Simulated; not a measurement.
```xyz
2
Lattice="2.8811 2.8811 -0.1137 2.9948 -2.9948 0.0000 -1.3695 -1.3695 -3.6147" Properties=species:S:1:pos:R:3 pbc="T T T"
Br    0.0000    0.0000    0.0000
Br    2.9380   -0.0569   -0.0569
```

Space group C2/m; a structure from a database of computed crystals, not necessarily the ambient phase; changed on purpose from its base cell (equal engineering shear yz, xz and xy -0.0400, equal normal strain along x, y and z +0.0333); computed pressure about −3 GPa in this cell; computed without spin polarisation.

These are results of an electronic-structure code, DFT PBE+D3(BJ), scalar-relativistic, plane waves, PAW, not measurements.

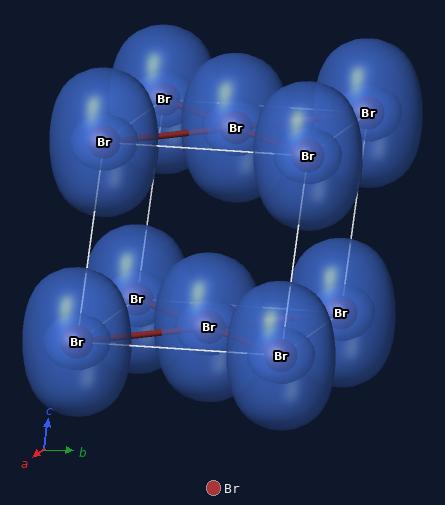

Br. Isosurface of the electron localisation function at 0.7 (blue), seen slightly off an axis. Only the valence region is drawn (cores and ρ < 0.01 e/Å³ removed). Sticks mark near contacts.

Core electrons are frozen (PAW), and the valence fields are smoothed inside the atomic spheres.

Where are the electrons localised?

The ELF exceeds this value in two regions wrapped around Br (the valence shell of each), counted in one cell of 2 atoms. Any copies at cell faces, edges or corners count once.

Values along some short contacts:
Br–Br (2.94 Å): the ELF is about 0.30 at the midpoint.

The PBE+D3(BJ) single point behind this took 30 s (wall time) on one thread of Intel Xeon 6975P-C (Granite Rapids), with a peak memory of 1.1 GiB. Command: `dft run input.yaml --threads 1 --pin off --max-ram 2048MiB --backend cpu --events-out ev --progress --plain --runs-dir out`. The host was shared, and the program was a development build.
